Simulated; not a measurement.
Input file:

```
crystal:
  lattice:
    - [0.0, 2.1063769354, 2.1063769354]
    - [2.1063769354, 0.0, 2.1063769354]
    - [2.1063769354, 2.1063769354, 0.0]
  atoms:
    - { symbol: Ga, position: [0.0, 0.0, 0.0] }
    - { symbol: "N", position: [0.5, 0.5, 0.5] }
hamiltonian:
  xc: lda
  pseudopotentials: { kind: paw }
kpoints:
  mp_grid: { grid: [11, 11, 11] }
scf:
  occupations: { method: fermi_dirac, width: 0.05 }
output:
  forces: true
  stress: true
  eigenvalues: true
  write_density: true
  write_potential: true
  elf: true
  volumetric_format: npy
```

Run with:

```sh
dft run input.yaml --threads 2 --pin off --max-ram 5632MiB --backend cpu --events-out ev --progress --plain --runs-dir out
```

Below, planes, directions and counts refer to the conventional cell (a = 4.21 Å, b = 4.21 Å, c = 4.21 Å, α = 90.00°, β = 90.00°, γ = 90.00°).

Space group Fm-3m; a structure from a database of computed crystals, not necessarily the ambient phase; computed pressure about −5 GPa in this cell.

Level of theory: Kohn-Sham DFT of a periodic cell, LDA, built-in PAW.

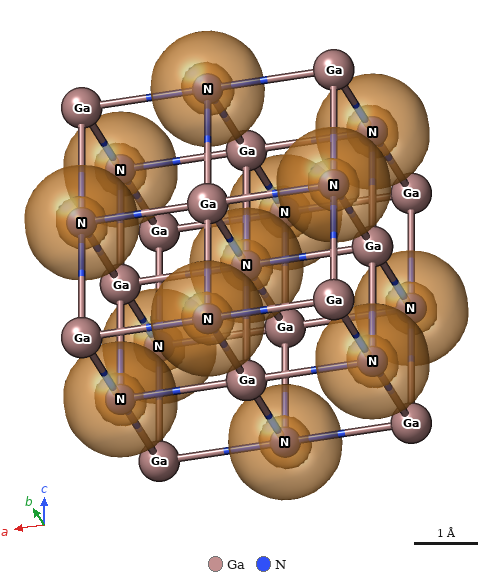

GaN. Isosurface of the electron localisation function at 0.65 (orange), seen at an oblique angle. Only the valence region is drawn (cores and ρ < 0.01 e/Å³ removed). Sticks mark near contacts.

Where are the electrons localised?

The surface consists of four regions wrapped around N (the valence shell of each), counted in one cell of 8 atoms. Any copies at cell faces, edges or corners count once.

Values along the shortest contacts:
Ga–N (2.11 Å): the ELF peaks at about 0.85 in the valence shell of N, 0.7 Å from its nucleus, and is about 0.35 at the midpoint.

Does the calculation make it a metal, or give it a gap?

It is gapped, with a Kohn–Sham gap of 0.60 eV on the k-point mesh (the band edges may lie off the mesh, which would make the gap smaller).

Run time: the LDA single point behind this (2 atoms in its input) needed 0.91 s of wall time on 2 threads of Arm Neoverse V1, with a peak memory of 0.27 GiB. The host was shared, and the program was a development build.
